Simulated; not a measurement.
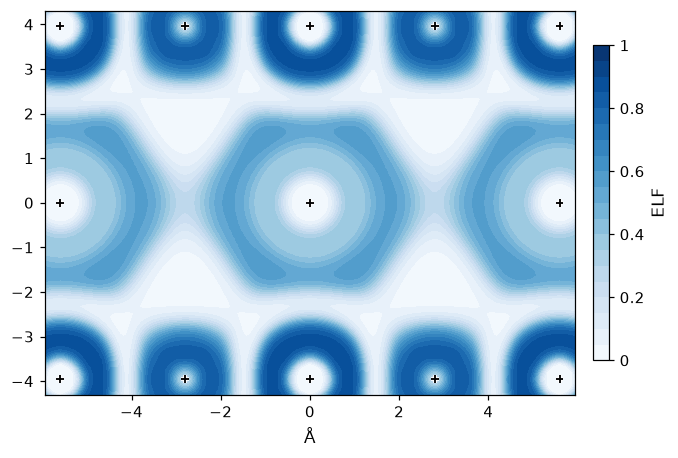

The ELF on a plane through atoms (crosses mark nuclei in the plane).

Computed with an electronic-structure code, DFT r2SCAN, scalar-relativistic, plane waves, PAW.

Candidates:
A. Ba₃PbO, a = 5.60 Å, b = 5.60 Å, c = 5.60 Å, α = 90.00°, β = 90.00°, γ = 90.00°. Space group Pm-3m; changed on purpose from its base cell (volume × 1.06).
B. MnV, a = 3.01 Å, b = 3.01 Å, c = 3.01 Å, α = 90.00°, β = 90.00°, γ = 90.00°. Space group Pm-3m; changed on purpose from its base cell (volume × 1.03); computed pressure about −2 GPa in this cell; spin-polarised.

### Which system is this?

Candidate A: Ba₃PbO on the (11̄0) plane of the conventional cell, which holds Ba, Pb and O. Ba–O (2.80 Å): the ELF is about 0.10 at the midpoint: no localised pair shows between them. Ba–Pb (3.96 Å): the ELF peaks at about 0.50 in the valence shell of Pb, 1.6 Å from its nucleus, and drops to about 0.10 between the two atoms: no localised pair shows between them.

Run times: of two timed runs behind this (r2SCAN single point; inputs of 2 to 5 atoms), the shorter took 32 s of wall time and the longer 35 s, on one thread of Arm Neoverse V2. The hosts were shared, so the times are rough. The program was a development build.
